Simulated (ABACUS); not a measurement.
# GaAs: band-structure run

- system: GaAs (F-43m, 2 atoms in the cell)
- method: Kohn-Sham DFT of a periodic cell, PBEsol, PseudoDojo NC SR 0.4.1 PBE standard, no spin polarisation (ABACUS 3.10.1)

The structure derives from an entry of the Crystallography Open Database. It belongs to a series of runs on one base structure; here: bands on the converged density.

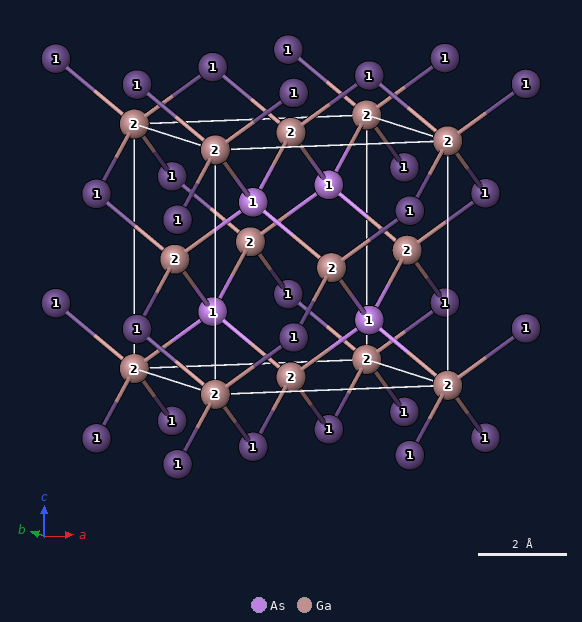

The input geometry (ball-and-stick view of the cell 4 times as large as that of the calculation, set on its symmetry axes, seen slightly off an axis; neighbours outside the cell are drawn fainter; atoms are numbered from 1 in the order of the input).

Input
```
INPUT_PARAMETERS
suffix              GaAs
calculation         nscf
basis_type          pw
pseudo_dir          ./
symmetry            -1
dft_functional      pbesol
ecutwfc             84.0
pseudo_rcut         10
nspin               1
nbands              24
ks_solver           dav
smearing_method     fd
smearing_sigma      0.00367493
scf_thr             1e-08
scf_nmax            100
mixing_type         broyden
mixing_beta         0.7
init_chg            file
pw_diag_thr         1e-07
out_band            1
kpar                4
```

File STRU
```
ATOMIC_SPECIES
As 74.9216 As.upf
Ga 69.7230 Ga.upf

LATTICE_CONSTANT
1.8897261246

LATTICE_VECTORS
-2.8268500000 0.0000000000 2.8268500000
0.0000000000 2.8268500000 2.8268500000
-2.8268500000 2.8268500000 0.0000000000

ATOMIC_POSITIONS
Direct

As
0.0
1
0.2500000000 0.2500000000 0.2500000000 1 1 1

Ga
0.0
1
0.0000000000 0.0000000000 0.0000000000 1 1 1
```

File KPT
```
K_POINTS
12
Line
0.00000000 0.00000000 0.00000000 10 // G
0.50000000 0.00000000 0.50000000 10 // X
0.50000000 0.25000000 0.75000000 10 // W
0.37500000 0.37500000 0.75000000 10 // K
0.00000000 0.00000000 0.00000000 10 // G
0.50000000 0.50000000 0.50000000 10 // L
0.62500000 0.25000000 0.62500000 10 // U
0.50000000 0.25000000 0.75000000 10 // W
0.50000000 0.50000000 0.50000000 10 // L
0.37500000 0.37500000 0.75000000 1 // K
0.62500000 0.25000000 0.62500000 10 // U
0.50000000 0.00000000 0.50000000 1 // X
```

Hardware: 4 threads of Intel Xeon (Emerald Rapids), 16 GiB of memory available, shared host.

Run as:
```bash
OMP_NUM_THREADS=1 mpirun -np 4 abacus > log
```

The program's output
```
ABACUS v3.10.1

               Atomic-orbital Based Ab-initio Computation at UStc

 ------------------------------------------------------------------------------------

 READING GENERAL INFORMATION
                           global_out_dir = OUT.GaAs/
                           global_in_card = INPUT
                               pseudo_dir = ./
                              orbital_dir =
                                    DSIZE = 4
                                    GSIZE = 1

 READING UNITCELL INFORMATION
                                    ntype = 2
                  lattice constant (Bohr) = 1.88973
              lattice constant (Angstrom) = 1

 READING ATOM TYPE 1
                               atom label = As
                      L=0, number of zeta = 1
                      L=1, number of zeta = 1
                      L=2, number of zeta = 1
             number of atom for this type = 1

 READING ATOM TYPE 2
                               atom label = Ga
                      L=0, number of zeta = 1
                      L=1, number of zeta = 1
                      L=2, number of zeta = 1
             number of atom for this type = 1

                        TOTAL ATOM NUMBER = 2
DIRECT COORDINATES
    atom                   x                   y                   z     mag                  vx                  vy                  vz
taud_As1            0.2500000000        0.2500000000        0.2500000000  0.0000        0.0000000000        0.0000000000        0.0000000000
taud_Ga1            0.0000000000        0.0000000000        0.0000000000  0.0000        0.0000000000        0.0000000000        0.0000000000

                          Volume (Bohr^3) = 304.884
                             Volume (A^3) = 45.1791

 Lattice vectors: (Cartesian coordinate: in unit of a_0)
             -2.82685                  +0            +2.82685
                   +0            +2.82685            +2.82685
             -2.82685            +2.82685                  +0
 Reciprocal vectors: (Cartesian coordinate: in unit of 2 pi/a_0)
            -0.176875           -0.176875           +0.176875
            +0.176875           +0.176875           +0.176875
            -0.176875           +0.176875           -0.176875
 The esolver type has been set to : ksdft_pw

                PAO radial cut off (Bohr) = 10

 Read in pseudopotential file is As.upf
                     pseudopotential type = NC
          exchange-correlation functional = PBE
                 nonlocal core correction = 1
                        valence electrons = 15
                                     lmax = 2
                           number of zeta = 3
                     number of projectors = 6
                           L of projector = 0
                           L of projector = 0
                           L of projector = 1
                           L of projector = 1
                           L of projector = 2
                           L of projector = 2
 XC functional updated to : pbesol
          exchange-correlation functional = PBESOL
                PAO radial cut off (Bohr) = 10

 Read in pseudopotential file is Ga.upf
                     pseudopotential type = NC
          exchange-correlation functional = PBE
                 nonlocal core correction = 1
                        valence electrons = 13
                                     lmax = 2
                           number of zeta = 3
                     number of projectors = 6
                           L of projector = 0
                           L of projector = 0
                           L of projector = 1
                           L of projector = 1
                           L of projector = 2
                           L of projector = 2
 XC functional updated to : pbesol
          exchange-correlation functional = PBESOL
     initial pseudo atomic orbital number = 18

 SETUP THE ELECTRONS NUMBER
            electron number of element As = 15
      total electron number of element As = 15
            electron number of element Ga = 13
      total electron number of element Ga = 13
            AUTOSET number of electrons:  = 28
                           occupied bands = 14
                                   NBANDS = 24
                                   NLOCAL = 18

%%%%%%%%%%%%%%%%%%%%%%%%%%%%%%%%%%%%%%%%%%%%%%%%%%%%%%%%%%%%%%%%%%%%%%%%%%%%%%%%%%%%%%%%%%%%%%%%%%%%%%%%%%
 Warning: the number of valence electrons in pseudopotential > 5 for As: [Ar] 3d10 4s2 4p3
 Warning: the number of valence electrons in pseudopotential > 3 for Ga: [Ar] 3d10 4s2 4p1
 Pseudopotentials with additional electrons can yield (more) accurate outcomes, but may be less efficient.
 If you're confident that your chosen pseudopotential is appropriate, you can safely ignore this warning.
%%%%%%%%%%%%%%%%%%%%%%%%%%%%%%%%%%%%%%%%%%%%%%%%%%%%%%%%%%%%%%%%%%%%%%%%%%%%%%%%%%%%%%%%%%%%%%%%%%%%%%%%%%

 SETUP THE PLANE WAVE BASIS
 energy cutoff for charge/potential (unit:Ry) = 336
            fft grid for charge/potential = [ 45, 45, 45 ]
                        fft grid division = [ 1, 1, 1 ]
        big fft grid for charge/potential = [ 45, 45, 45 ]
                                     nbxx = 91125
                                     nrxx = 91125

 SETUP PLANE WAVES FOR CHARGE/POTENTIAL
                    number of plane waves = 31775
                         number of sticks = 1333

 PARALLEL PW FOR CHARGE/POTENTIAL
     PROC   COLUMNS(POT)             PW
        1           1333          31775
 --------------- sum -------------------
        1           1333          31775
                            number of |g| = 326
                                  max |g| = 30.3776
                                  min |g| = 0

----------- Double Check Mixing Parameters Begin ------------
mixing_type: broyden
mixing_beta: 0.7
mixing_gg0: 1
mixing_gg0_min: 0.1
mixing_ndim: 8
----------- Double Check Mixing Parameters End ------------

 SETUP K-POINTS
                                    nspin = 1
                                   nkstot = 102
K-POINTS DIRECT COORDINATES
 KPOINTS    DIRECT_X    DIRECT_Y    DIRECT_Z  WEIGHT
       1  0.00000000  0.00000000  0.00000000  1.0000
       2  0.05000000  0.00000000  0.05000000  1.0000
       3  0.10000000  0.00000000  0.10000000  1.0000
       4  0.15000000  0.00000000  0.15000000  1.0000
       5  0.20000000  0.00000000  0.20000000  1.0000
       6  0.25000000  0.00000000  0.25000000  1.0000
       7  0.30000000  0.00000000  0.30000000  1.0000
       8  0.35000000  0.00000000  0.35000000  1.0000
       9  0.40000000  0.00000000  0.40000000  1.0000
      10  0.45000000  0.00000000  0.45000000  1.0000
      11  0.50000000  0.00000000  0.50000000  1.0000
      12  0.50000000  0.02500000  0.52500000  1.0000
      13  0.50000000  0.05000000  0.55000000  1.0000
      14  0.50000000  0.07500000  0.57500000  1.0000
      15  0.50000000  0.10000000  0.60000000  1.0000
      16  0.50000000  0.12500000  0.62500000  1.0000
      17  0.50000000  0.15000000  0.65000000  1.0000
      18  0.50000000  0.17500000  0.67500000  1.0000
      19  0.50000000  0.20000000  0.70000000  1.0000
      20  0.50000000  0.22500000  0.72500000  1.0000
      21  0.50000000  0.25000000  0.75000000  1.0000
      22  0.48750000  0.26250000  0.75000000  1.0000
      23  0.47500000  0.27500000  0.75000000  1.0000
      24  0.46250000  0.28750000  0.75000000  1.0000
      25  0.45000000  0.30000000  0.75000000  1.0000
      26  0.43750000  0.31250000  0.75000000  1.0000
      27  0.42500000  0.32500000  0.75000000  1.0000
      28  0.41250000  0.33750000  0.75000000  1.0000
      29  0.40000000  0.35000000  0.75000000  1.0000
      30  0.38750000  0.36250000  0.75000000  1.0000
[... 72 further k points ...]

           k-point number in this process = 26
       minimum distributed K point number = 25

[... K-POINTS CARTESIAN COORDINATES: 26 rows ...]

[... K-POINTS DIRECT COORDINATES: 26 rows ...]

 SETUP PLANE WAVES FOR WAVE FUNCTIONS
     energy cutoff for wavefunc (unit:Ry) = 84
              fft grid for wave functions = [ 45, 45, 45 ]
                    number of plane waves = 4909
                         number of sticks = 379

 PARALLEL PW FOR WAVE FUNCTIONS
     PROC   COLUMNS(POT)             PW
        1            379           4909
 --------------- sum -------------------
        1            379           4909

 SETUP NONLOCAL PSEUDOPOTENTIALS IN PLANE WAVE BASIS
 As non-local projectors:
 projector 1 L=0
 projector 2 L=0
 projector 3 L=1
 projector 4 L=1
 projector 5 L=2
 projector 6 L=2
 Ga non-local projectors:
 projector 1 L=0
 projector 2 L=0
 projector 3 L=1
 projector 4 L=1
 projector 5 L=2
 projector 6 L=2
      TOTAL NUMBER OF NONLOCAL PROJECTORS = 36

 Init Non-Local PseudoPotential table :
 Init Non-Local-Pseudopotential done.

                                     npwx = 3988

 Make real space PAO into reciprocal space.
       max mesh points in Pseudopotential = 1001
     dq(describe PAO in reciprocal space) = 0.01
                                    max q = 1104

 number of pseudo atomic orbitals for As is 3
WARNING: norm of atomic wavefunction # 3 of atomic type As is 0.99996, renormalized

 number of pseudo atomic orbitals for Ga is 3
WARNING: norm of atomic wavefunction # 2 of atomic type Ga is 0.999997, renormalized
WARNING: norm of atomic wavefunction # 3 of atomic type Ga is 0.998668, renormalized

 -------------------------------------------
 NONSELF-CONSISTENT
 -------------------------------------------
                                 init_chg = file
 try to read charge from file
 Read in the charge density: OUT.GaAs//GaAs-CHARGE-DENSITY.restart

 PW ALGORITHM --------------- ION=   1  ELEC=   1--------------------------------

 k(1/102) Iter steps (avg)=10 threshold=1e-07

 k(2/102) Iter steps (avg)=9 threshold=1e-07

 k(3/102) Iter steps (avg)=9 threshold=1e-07

 k(4/102) Iter steps (avg)=9 threshold=1e-07

 k(5/102) Iter steps (avg)=10 threshold=1e-07

 k(6/102) Iter steps (avg)=10 threshold=1e-07
 k(7/102) Iter steps (avg)=12 threshold=1e-07
 k(8/102) Iter steps (avg)=22 threshold=1e-07

 k(9/102) Iter steps (avg)=13 threshold=1e-07
 k(10/102) Iter steps (avg)=10 threshold=1e-07
 k(11/102) Iter steps (avg)=10 threshold=1e-07
 k(12/102) Iter steps (avg)=9 threshold=1e-07
 k(13/102) Iter steps (avg)=10 threshold=1e-07
 k(14/102) Iter steps (avg)=10 threshold=1e-07
 k(15/102) Iter steps (avg)=13 threshold=1e-07
 k(16/102) Iter steps (avg)=19 threshold=1e-07
 k(17/102) Iter steps (avg)=27 threshold=1e-07
 k(18/102) Iter steps (avg)=14 threshold=1e-07
 k(19/102) Iter steps (avg)=38 threshold=1e-07
 k(20/102) Iter steps (avg)=24 threshold=1e-07
 k(21/102) Iter steps (avg)=37 threshold=1e-07
 k(22/102) Iter steps (avg)=12 threshold=1e-07
 k(23/102) Iter steps (avg)=14 threshold=1e-07
 k(24/102) Iter steps (avg)=14 threshold=1e-07
 k(25/102) Iter steps (avg)=15 threshold=1e-07
 k(26/102) Iter steps (avg)=14 threshold=1e-07
[... levels at 26 k points of this process ...]

 Density error is 0.00000000000
                          Error Threshold = 1.00000000000e-07
----------------------------------------------------------
     Energy           Rydberg                 eV
----------------------------------------------------------
 E_KohnSham     -364.2322712914      -4955.6342850443
 E_KS(sigma->0) -364.2322494642      -4955.6339880706
 E_Harris       -364.2322712914      -4955.6342850443
 E_band         -21.7956954949       -296.5456506038
 E_one_elec     -191.8294390379      -2609.9734150587
 E_Hartree      114.4023741792       1556.5241535649
 E_xc           -88.4523289976       -1203.4556757386
 E_Ewald        -198.3528337807      -2698.7287538646
 E_entropy(-TS) -0.0000436543        -0.0005939473
 E_descf        0.0000000000         0.0000000000
 E_exx          0.0000000000         0.0000000000
 E_Fermi        0.6564744234         8.9317927491
----------------------------------------------------------

 charge density convergence is achieved
 final etot is -4955.6342850 eV
 EFERMI = 8.9317927491 eV

 STATE ENERGY(eV) AND OCCUPATIONS    NSPIN == 1
 1/26 kpoint (Cartesian) = 0.0000 0.0000 0.0000 (3839 pws)
       1       -26.3494      0.0196078
       2       -26.3494      0.0196078
       3       -26.3494      0.0196078
       4       -26.3394      0.0196078
       5       -26.3394      0.0196078
       6       -6.02081      0.0196078
       7       -6.02081      0.0196078
       8       -6.02081      0.0196078
       9       -5.94101      0.0196078
      10       -5.94101      0.0196078
      11       -4.07863      0.0196078
      12        8.68461      0.0194691
      13        8.68461      0.0194691
      14        8.68461      0.0194691
      15        9.10897    0.000550951
      16        12.3890    1.83559e-32
      17        12.3890    1.83559e-32
      18        12.3890    1.83559e-32
      19        16.0869    1.39277e-64
      20        18.8498    1.39893e-88
      21        18.8498    1.39893e-88
      22        20.1382        0.00000
      23        20.1382        0.00000
      24        20.1382        0.00000

 2/26 kpoint (Cartesian) = -0.017688 0.0000 0.0000 (3923 pws)
       1       -26.3494      0.0196078
       2       -26.3493      0.0196078
       3       -26.3493      0.0196078
       4       -26.3394      0.0196078
       5       -26.3393      0.0196078
       6       -6.02487      0.0196078
       7       -6.01963      0.0196078
       8       -6.01963      0.0196078
       9       -5.94147      0.0196078
      10       -5.94070      0.0196078
      11       -4.03880      0.0196078
      12        7.97150      0.0196078
      13        8.55330      0.0195977
      14        8.55330      0.0195977
      15        9.81525    4.15740e-10
      16        12.2388    3.70071e-31
      17        12.5688    5.03634e-34
      18        12.5688    5.03634e-34
      19        16.3276    1.12940e-66
      20        18.1738    1.04065e-82
      21        18.8907    6.16937e-89
      22        20.2243        0.00000
      23        20.2243        0.00000
      24        20.6321        0.00000

 3/26 kpoint (Cartesian) = -0.035375 0.0000 0.0000 (3931 pws)
       1       -26.3495      0.0196078
       2       -26.3492      0.0196078
       3       -26.3492      0.0196078
       4       -26.3394      0.0196078
       5       -26.3393      0.0196078
       6       -6.03604      0.0196078
       7       -6.01617      0.0196078
       8       -6.01617      0.0196078
       9       -5.94292      0.0196078
      10       -5.93980      0.0196078
      11       -3.92070      0.0196078
      12        7.09404      0.0196078
      13        8.22391      0.0196078
      14        8.22391      0.0196078
      15        10.6428    2.69794e-17
      16        11.8912    3.87015e-28
      17        13.0428    3.84294e-38
      18        13.0428    3.84294e-38
      19        16.8839    1.66431e-71
      20        17.2353    1.47698e-74
      21        19.0135        0.00000
      22        20.4833        0.00000
      23        20.4833        0.00000
      24        21.2052        0.00000

 4/26 kpoint (Cartesian) = -0.053063 0.0000 0.0000 (3939 pws)
       1       -26.3496      0.0196078
       2       -26.3490      0.0196078
       3       -26.3490      0.0196078
       4       -26.3395      0.0196078
       5       -26.3391      0.0196078
       6       -6.05201      0.0196078
       7       -6.01074      0.0196078
       8       -6.01074      0.0196078
       9       -5.94547      0.0196078
      10       -5.93841      0.0196078
      11       -3.72815      0.0196078
      12        6.22721      0.0196078
      13        7.80719      0.0196078
      14        7.80719      0.0196078
      15        11.1857    5.18877e-22
      16        11.6441    5.41008e-26
      17        13.6980    7.82988e-44
      18        13.6980    7.82988e-44
      19        16.2796    2.95096e-66
      20        17.8739    4.18972e-80
      21        19.2181        0.00000
      22        20.9165        0.00000
      23        20.9165        0.00000
      24        21.6975        0.00000

 5/26 kpoint (Cartesian) = -0.070750 0.0000 0.0000 (3951 pws)
       1       -26.3497      0.0196078
       2       -26.3487      0.0196078
       3       -26.3487      0.0196078
       4       -26.3395      0.0196078
       5       -26.3390      0.0196078
       6       -6.07021      0.0196078
       7       -6.00381      0.0196078
       8       -6.00381      0.0196078
       9       -5.94900      0.0196078
      10       -5.93664      0.0196078
      11       -3.46700      0.0196078
      12        5.38169      0.0196078
      13        7.37916      0.0196078
      14        7.37916      0.0196078
      15        10.9350    7.81073e-20
      16        11.9126    2.51995e-28
      17        14.4553    2.07030e-50
      18        14.4553    2.07030e-50
      19        15.8643    1.19409e-62
      20        18.8849    6.92762e-89
      21        19.5038        0.00000
      22        21.5248        0.00000
      23        21.5248        0.00000
      24        22.2398        0.00000

 6/26 kpoint (Cartesian) = -0.088438 0.0000 0.0000 (3976 pws)
       1       -26.3498      0.0196078
       2       -26.3485      0.0196078
       3       -26.3485      0.0196078
       4       -26.3396      0.0196078
       5       -26.3389      0.0196078
       6       -6.08846      0.0196078
       7       -5.99603      0.0196078
       8       -5.99603      0.0196078
       9       -5.95317      0.0196078
      10       -5.93469      0.0196078
      11       -3.14548      0.0196078
      12        4.56454      0.0196078
      13        6.98137      0.0196078
      14        6.98137      0.0196078
      15        10.5921    7.43957e-17
      16        11.8782    5.01505e-28
      17        15.2700    1.73411e-57
      18        15.2700    1.73411e-57
      19        16.0393    3.60903e-64
      20        19.8696        0.00000
      21        19.9670        0.00000
      22        22.3075        0.00000
      23        22.3075        0.00000
      24        22.8994        0.00000

[... levels at 20 further k points ...]

 --------------------------------------------
 !FINAL_ETOT_IS -4955.634285044319 eV
 --------------------------------------------

 Output bands in file: OUT.GaAs/BANDS_1.dat
```

Key numbers

```tsv
quantity	value
outcome	converged
space group (tolerance 0.01 Å)	F-43m (216)
electrons treated	28
Fermi energy of the self-consistent step	8.925 eV
gap on the band path	0.42 eV
wall time	10 s (CPU time 40 s)
peak memory	0.48 GiB
```
